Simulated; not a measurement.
Consider Al₄In₅Sb₈ (cell with a defect).

Input file:

```
crystal:
  lattice:
    - [4.4775490543, -4.4775490543, -6.3307047653]
    - [4.4775490543, 4.4775490543, 6.3307047653]
    - [-4.4775490543, -4.4775490543, 6.3307047653]
  atoms:
    - { symbol: Al, position: [0.5, 0.5, 0.0] }
    - { symbol: Al, position: [0.0, 0.5, 0.5] }
    - { symbol: Al, position: [0.0, 0.0, 0.0] }
    - { symbol: Al, position: [0.5, 0.0, 0.5] }
    - { symbol: In, position: [0.5, 0.5, 0.5] }
    - { symbol: In, position: [0.0, 0.5, 0.0] }
    - { symbol: In, position: [0.0, 0.0, 0.5] }
    - { symbol: In, position: [0.5, 0.0, 0.0] }
    - { symbol: Sb, position: [0.75, 0.6167466709, 0.3667466709] }
    - { symbol: Sb, position: [0.25, 0.6167466709, 0.8667466709] }
    - { symbol: Sb, position: [0.25, 0.1167466709, 0.3667466709] }
    - { symbol: Sb, position: [0.75, 0.1167466709, 0.8667466709] }
    - { symbol: Sb, position: [0.75, 0.6332533291, 0.8832533291] }
    - { symbol: Sb, position: [0.25, 0.6332533291, 0.3832533291] }
    - { symbol: Sb, position: [0.25, 0.1332533291, 0.8832533291] }
    - { symbol: Sb, position: [0.75, 0.1332533291, 0.3832533291] }
    - { symbol: In, position: [0.7425999068, 0.3665612531, 0.1388034747], spin: 1.0 }
basis:
  ecutwfc: 420
  xc_grid: 2
kpoints:
  mp_grid: { grid: [3, 3, 3], shift: [0.0, 0.0, 0.0] }
hamiltonian:
  xc: pbesol
scf:
  occupations: { method: gaussian, width: 0.02 }
output:
  forces: true
  stress: false
  eigenvalues: true
  populations: true
  write_density: true
  write_potential: true
  elf: true
  volumetric_format: npy
magnetization:
  spin_polarized: true
relax:
  adjacent_minimum: "off"
  f_tol: 0.02
  max_steps: 60
```

Run with:

```sh
dft run input.yaml --threads 4 --pin off --max-ram 10240MiB --backend cpu --events-out ev --progress --plain --runs-dir out
```

The fields are those of the run's last geometry, not of the input's.

The program warned that a starting moment wasn't kept; spin-polarised, but the moments vanished.

These are results of DFT PBEsol, scalar-relativistic, plane waves, PAW, not measurements.

What will maps of the valence pseudo-density and electron localisation function show?

Al–Sb (2.66 Å): ρ is about 0.41 e/Å³ halfway; the ELF peaks at about 0.90 between the atoms.
Al–Sb (2.66 Å): ρ at the midpoint is about 0.41 e/Å³; the ELF peaks at about 0.90 between the atoms.
Al–Sb (2.72 Å): ρ is about 0.37 e/Å³ halfway; the ELF peaks at about 0.85 between the atoms.

Does the calculation make it a metal, or give it a gap?

It has no gap at the Fermi level in this calculation.

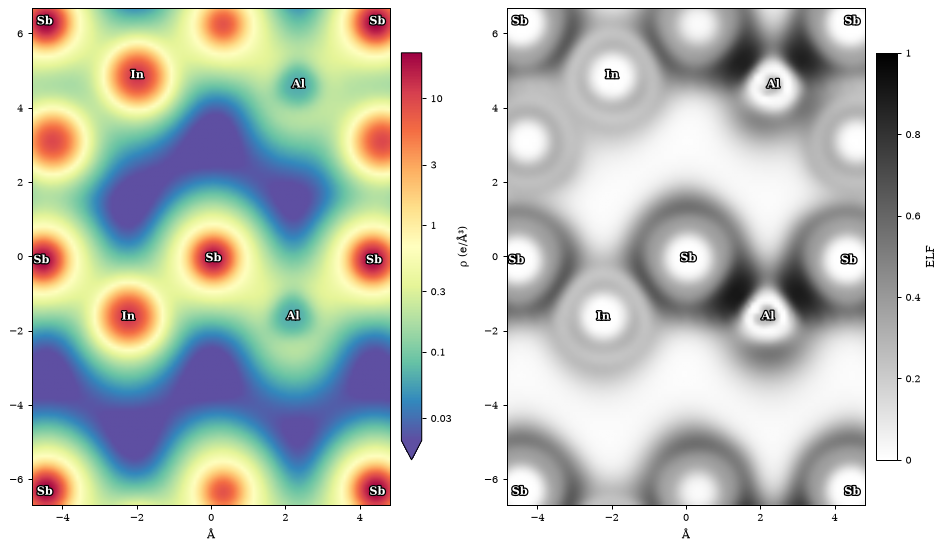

Computed valence pseudo-density and electron localisation function on the (011) plane of the calculation cell, in this order. Atoms just off the plane (Sb, 0.4 Å away and In, 0.3 Å away) can leave unmarked features too.

The density is the valence pseudo-density of a PAW calculation; it isn't the true density close to the nuclei.

Time and hardware: the PBEsol relaxation behind this (17 atoms in its input) took 4.1 min (wall time) on 4 threads of virtual AMD Turin (Zen 5), with a peak memory of 2.3 GiB. The host was shared with other jobs. The program was a development build.
